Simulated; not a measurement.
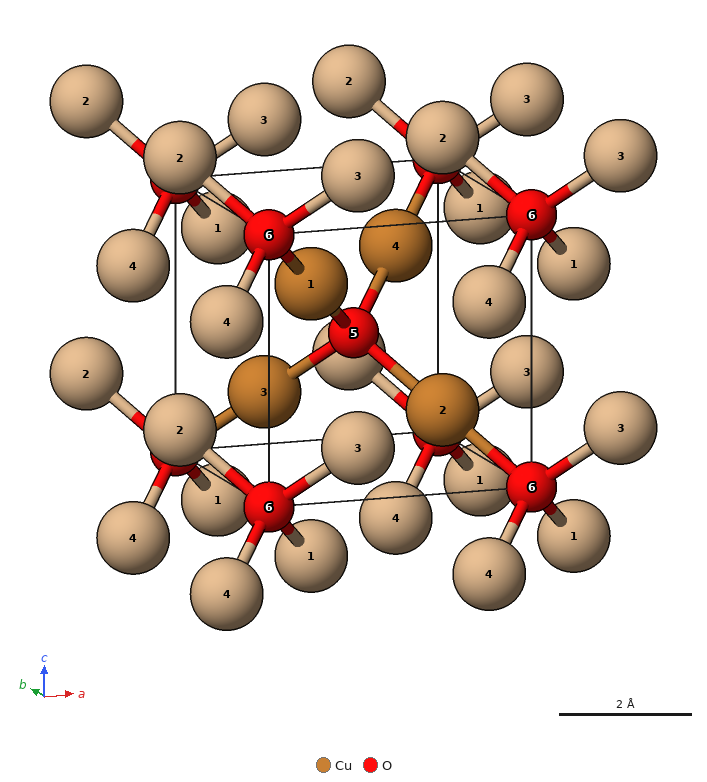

*The structure as given in the input (ball-and-stick view of the cell of the calculation, seen slightly off an axis; neighbours outside the cell are drawn fainter; atoms are numbered from 1 in the order of the input).*

Near neighbours in the crystal (not all of them lie inside the picture): Cu has 2 O at 1.84 Å; O has 4 Cu at 1.84 Å.

# Cu2O: single-point calculation

System: Cu2O (Pn-3m, 6 atoms in the cell).
Method: DFT PBE, scalar-relativistic, plane waves, PAW, no spin polarisation.

The structure derives from a Materials Project entry. Figures and captions count atoms from 1; the log counts them from 0 in places.

## Input file
```yaml
crystal:
  lattice:
    - [4.24669932, 0.0, 0.0]
    - [0.0, 4.24669932, 0.0]
    - [0.0, 0.0, 4.24669932]
  atoms:
    - { symbol: Cu, position: [0.25, 0.25, 0.75] }
    - { symbol: Cu, position: [0.75, 0.25, 0.25] }
    - { symbol: Cu, position: [0.25, 0.75, 0.25] }
    - { symbol: Cu, position: [0.75, 0.75, 0.75] }
    - { symbol: O, position: [0.5, 0.5, 0.5] }
    - { symbol: O, position: [0.0, 0.0, 0.0] }
basis:
  ecutwfc: 420
kpoints:
  mp_grid: { grid: [4, 4, 4] }
hamiltonian:
  xc: pbe
scf:
  occupations: { method: gaussian, width: 0.1 }
output:
  forces: true
  stress: true
  eigenvalues: true
```

Run as:
```bash
dft run input.yaml --threads 8 --pin off --max-ram 20480MiB --backend cpu --events-out ev --progress --plain --runs-dir out
```

## Log
```
Engine: dft, x86_64-unknown-linux-gnu
Pseudopotentials: kind: paw
Pseudopotential: Cu, paw, valence charge 19, recommended cutoff 420 eV (normal), Cu.paw
Pseudopotential: O, paw, valence charge 6, recommended cutoff 420 eV (normal), O.paw
Functional definition: PBE
  parameter kappa = 0.804
  parameter beta = 0.06672455060314922
  exchange = pbe_x(kappa = kappa, mu = beta*pi^2/3)
  correlation = pbe_c(beta = beta)
Crystal: 6 atoms, lattice volume = 76.587 Å³
Basis set: ecut = 420 eV, 1503 PW (Γ), exchange–correlation on 60×60×60 points (8 copies of the dense FFT grid, shifted against one another)
Bands: 53, of which v1, the nominal top of the filled ones, is band 44 counted from 1 (43 counted from 0)
Symmetry: 48 space group operations
Space group: Pn-3m (ITA 224), of the structure as read, at distance tolerance 4.2e-5 Å
k-points: 10 of 64
Non-local potential: Cu, projectors of the file, l = 0: 3, l = 1: 2, l = 2: 3, l = 3: 1
Non-local potential: O, projectors of the file, l = 0: 2, l = 1: 2, l = 2: 1
PAW form: soft (Blöchl's): semilocal exchange-correlation on the pseudo side does not see the compensation charge
PAW one-centre angular grid: Cu, 590 points (default); XC on 64 Gauss nodes
PAW one-centre angular grid: O, 110 points (default); XC on 64 Gauss nodes
Initial density: superposition of atomic densities (neutral atoms: chi_scale 0, normalization atom), corrected by the library's trained network
Initial wavefunctions: pseudopotential atomic-orbital guess
Functional: x = pbe(κ = 0.804, μ = 0.2195149727645171), c = pbe(β = 0.06672455060314922)
SCF iter   1: F=—  HF=-27632.939858 eV  |F-HF|=—  |Δ(HF+E_count)|=         —  Δρ=1.22e-3  dr2=4.78e-4  ethr=1.77e-3  ⟨swp⟩=6.5  Hψ=1968  notcnv=0  defer=4
preconditioner: auto → Resta (q_TF=auto, 2.792 Å⁻¹)  ε∞=10.9  [insulator: Δε(μ)=0.557 eV  Ē_g=10.094 eV  σ=0.100 eV  W_gap=1.00  n_scr=26 (ndim 8)  ℏωp=31.8 eV  f_vac=0.020  D(μ)=0.00/eV (n_scr^D=0)  ε∞_Penn≈10.9]
SCF iter   2: F=—  HF=-27632.940537 eV  |F-HF|=—  |Δ(HF+E_count)|=   6.79e-4  Δρ=6.20e-4  dr2=1.56e-4  ethr=5.43e-7  ⟨swp⟩=3.1  Hψ=1111  notcnv=0  defer=4
SCF iter   3: F=—  HF=-27632.940809 eV  |F-HF|=—  |Δ(HF+E_count)|=   2.72e-4  Δρ=5.13e-4  dr2=1.19e-4  ethr=1.77e-7  ⟨swp⟩=2.0  Hψ=777  notcnv=0  defer=2
automatic band count: iteration 3 solves 52 bands in place of 53: the levels show a gap, and the empty bands left out lie too high to hold charge; the band table lists the bands solved (type scf.n_extra_bands for more)
SCF iter   4: F=—  HF=-27632.940776 eV  |F-HF|=—  |Δ(HF+E_count)|=   3.28e-5  Δρ=1.66e-4  dr2=1.23e-5  ethr=1.35e-7  ⟨swp⟩=2.0  Hψ=710  notcnv=0  defer=2
SCF iter   5: F=—  HF=-27632.940618 eV  |F-HF|=—  |Δ(HF+E_count)|=   1.58e-4  Δρ=7.43e-5  dr2=5.03e-6  ethr=1.40e-8  ⟨swp⟩=2.0  Hψ=780  notcnv=0  defer=2
SCF iter   6: F=—  HF=-27632.940617 eV  |F-HF|=—  |Δ(HF+E_count)|=   7.83e-7  Δρ=4.21e-5  dr2=9.81e-7  ethr=5.71e-9  ⟨swp⟩=2.2  Hψ=769  notcnv=0  defer=2
SCF iter   7: F=-27632.940617 eV  HF=-27632.940617 eV  |F-HF|=3.34e-8  |Δ(HF+E_count)|=   6.61e-9  Δρ=1.24e-5  dr2=5.39e-8  ethr=1.14e-10  ⟨swp⟩=5.8  Hψ=2125  notcnv=0
SCF 1 converged in 7 iterations: F = -27632.940617 eV  dr2 = 5.39e-8
  greatest PAW one-centre occupation: 1.000 electrons in one spin orbital (limit 2), on the Cu atom at site 2 (counted from 0), in its partial waves of l = 0
SCF converged after 7 iterations
Free energy (F): -27632.940617 eV
Harris-Foulkes:  -27632.940617 eV  (|F-HF|=3.34e-8)
Internal energy: -27632.940616 eV  (E = F + TS)
E sigma→0 (E₀):  -27632.940617 eV
Entropy (-TS):   -0.000001 eV (-0.000 meV/atom)
Fermi energy:    11.457016 eV
--- Per-component energies (eV) ---
  E_band       = -1818.734103
  E_kinetic    = 1545.682224
  E_local      = -19674.716563  (includes V_loc(G=0)·N_el)
  E_nonlocal   = 1675.731055
  E_hartree    = 8589.046648
  E_xc         = -499.093721
  E_vxc        = -641.618278  (∫ρ·V_xc dr)
  E_paw        = -6980.969236  (= ΣΔE_a)
  E_vpaw       = -1901.938594  (= ΣTr[D̂ρ^β])
  E_aug_tail   = 0.005989  (compensation charges beyond the density's cutoff)
  E_ewald      = -12288.627013
  E_smearing   = -0.000001  (= −TS)
  E_closure    = 0.000000  (closes the sum)
  Σ components = -27632.940617   (vs F -27632.940617, Δ=0.00e0)
--- Forces (eV/Å), atoms counted from 1 ---
  atom   1  Cu     0.00000000    -0.00000000     0.00000000
  atom   2  Cu     0.00000000    -0.00000000     0.00000000
  atom   3  Cu     0.00000000    -0.00000000     0.00000000
  atom   4  Cu     0.00000000    -0.00000000    -0.00000000
  atom   5  O     -0.00000000     0.00000000     0.00000000
  atom   6  O     -0.00000000     0.00000000     0.00000000
  max |Σ_I F_I| component: 2.89e-18 eV/Å
--- Stress (GPa, compression-positive) ---
        4.569117       0.000000       0.000000
        0.000000       4.569117       0.000000
        0.000000       0.000000       4.569117
  P = ⅓ Tr σ = 4.5691 GPa (45.691 kbar)
--- Band table (eV; the first three rows and the last of 10) ---
  k-point 0: bands = ["-100.9275", "-100.9261", "-100.9261", "-100.9261", "-58.4874", "-58.4725", "-58.4725", "-58.4725", "-58.2483", "-58.2483", "-58.2404", "-58.2404", "-58.2404", "-58.2368", "-58.2368", "-58.2368", "-9.1174", "-8.3474", "3.7933", "3.7933", "3.7933", "6.2057", "6.2665", "6.2665", "6.2665", "8.0984", "8.0984", "8.2297", "8.2297", "8.2297", "9.1280", "9.1280", "9.2435", "9.2435", "9.2435", "9.3866", "9.3866", "9.3866", "9.5911", "9.5911", "9.5911", "11.1700", "11.1700", "11.1700", "11.7253", "12.3438", "12.3438", "19.1353", "19.1353", "19.1353", "20.4677", "20.4677"]
  k-point 1: bands = ["-100.9274", "-100.9263", "-100.9260", "-100.9260", "-58.4852", "-58.4746", "-58.4724", "-58.4724", "-58.2471", "-58.2467", "-58.2415", "-58.2400", "-58.2400", "-58.2385", "-58.2372", "-58.2372", "-9.0034", "-8.4584", "3.9547", "4.0206", "4.0206", "5.3376", "5.7496", "5.7496", "6.8885", "8.2100", "8.2108", "8.4030", "8.5921", "8.5921", "9.1003", "9.1078", "9.1212", "9.1716", "9.2728", "9.2728", "9.3991", "9.5045", "9.5045", "9.5966", "9.5966", "9.7748", "11.0183", "11.0183", "12.2508", "13.2740", "13.7510", "18.1472", "18.5534", "18.8695", "18.8695", "19.4666"]
  k-point 2: bands = ["-100.9268", "-100.9268", "-100.9261", "-100.9261", "-58.4799", "-58.4799", "-58.4724", "-58.4724", "-58.2443", "-58.2443", "-58.2426", "-58.2426", "-58.2395", "-58.2395", "-58.2377", "-58.2377", "-8.7295", "-8.7295", "4.4169", "4.4169", "4.4735", "4.4735", "5.1453", "5.1453", "7.6881", "7.6881", "8.5613", "8.5613", "8.7643", "8.7643", "8.9643", "8.9643", "9.1067", "9.1067", "9.1081", "9.1081", "9.2787", "9.2787", "9.4711", "9.4711", "9.9548", "9.9548", "10.7695", "10.7695", "13.4422", "13.4422", "15.3727", "15.3727", "18.6044", "18.6044", "18.8397", "18.8397"]
  k-point 9: bands = ["-100.9266", "-100.9264", "-100.9264", "-100.9264", "-58.4880", "-58.4723", "-58.4723", "-58.4723", "-58.2475", "-58.2475", "-58.2475", "-58.2372", "-58.2372", "-58.2370", "-58.2370", "-58.2370", "-8.9330", "-8.4273", "3.8928", "3.8928", "3.8928", "5.3704", "5.3704", "5.3704", "7.8822", "7.8822", "7.8822", "8.6076", "8.6076", "8.8459", "8.8459", "8.8459", "9.1978", "9.1978", "9.1978", "9.3989", "9.3989", "9.3989", "9.5365", "9.5365", "10.1766", "10.5926", "10.5926", "10.5926", "13.5743", "13.5743", "13.5743", "16.0741", "16.0741", "16.0741", "18.2451", "18.9244"]
```

## Summary

```json
{"quantity": "outcome", "value": "converged"}
{"quantity": "space group (tolerance 0.01 Å)", "value": "Pn-3m (224)"}
{"quantity": "electrons treated", "value": "88"}
{"quantity": "free energy", "value": "−27632.9406 eV"}
{"quantity": "Fermi energy", "value": "11.457 eV"}
{"quantity": "gap on the k-point mesh", "value": "0.56 eV"}
{"quantity": "pressure", "value": "4.57 GPa"}
{"quantity": "largest force (length of the vector)", "value": "under 0.001 eV/Å"}
{"quantity": "hardware", "value": "8 threads of Intel Xeon (Granite Rapids), 32 GiB of memory available, shared host"}
{"quantity": "peak memory", "value": "0.49 GiB"}
```

Cost: the PBE single point behind this (6 atoms in its input) took 0.33 s (wall time) on 8 threads of Intel Xeon 6975P-C (Granite Rapids). The machine was shared with other jobs. The program was a development build.
